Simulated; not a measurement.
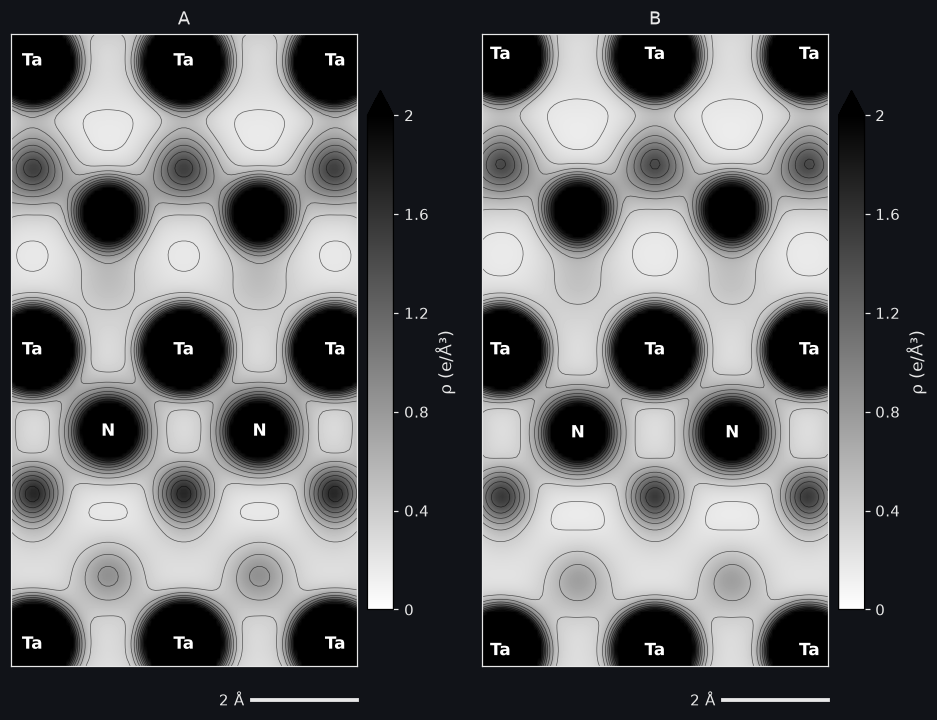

Ta2N3. The valence pseudo-density of two cells that differ in size and shape, on the (101̄) plane of each (indices in the axes of the calculation cell), at one length scale and on one colour scale: B has 9.5 Å³ an atom and A 8.9.

Space group Pnma; a cell that goes back to a database of computed crystals (as listed there, or changed since), not necessarily the ambient phase.

Level of theory: DFT PBEsol, scalar-relativistic, plane waves, PAW.

**What does the compression do to the bonding and the properties?**

From the larger cell to the smaller, one Ta–Ta contact goes from 2.95 to 2.89 Å, and the density at its midpoint from 0.27 to 0.29 e/Å³; Ta–N goes from 2.17 to 2.12 Å, and the density at its midpoint from 0.64 to 0.7 e/Å³; the pressure goes from 11 to 40 GPa.

Time and hardware: of two timed runs behind this (PBEsol fixed-volume relaxation), the shorter took 2.6 min of wall time and the longer 2.8 min, on 4 threads of Intel Xeon Platinum 8488C (Sapphire Rapids). Shared hosts; development build.
